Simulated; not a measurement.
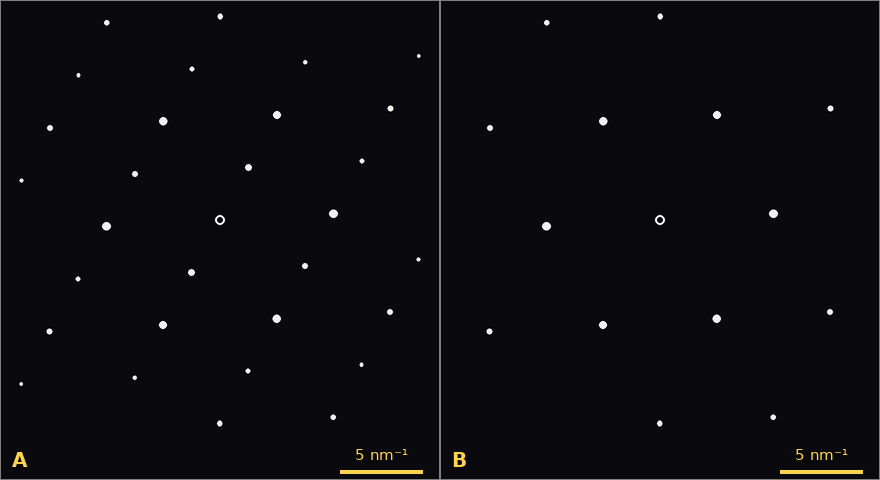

Two kinematic electron diffraction simulations (120 kV, B = 0.5 Å²) along [221] of TaAl3, space group I4/mmm (No. 139), a = 3.859 Å, c = 8.570 Å. In one, Ta and Al are ordered as in the structure; in the other they share their sites at random (average scattering factor, positions unchanged, diffuse scattering left out). Structure: the geometry relaxed with DFT, PAW plane waves, pbe.

Which pattern belongs to the ordered crystal, and which reflections tell?

A is ordered. It has superlattice reflections such as 1 -1 0, 1 1 -4, 1 -3 4, 3 -1 -4 (d = 2.73 Å for the first), whose structure factor is proportional to f(Ta) − f(Al); they vanish when the two elements are mixed, because the mixed crystal has a smaller primitive cell, and only the fundamental reflections remain.

The run behind this (4 atoms in its input) took 33 s of wall time on 2 threads of Arm Neoverse V2. The host was shared with other jobs. The program was a development build.
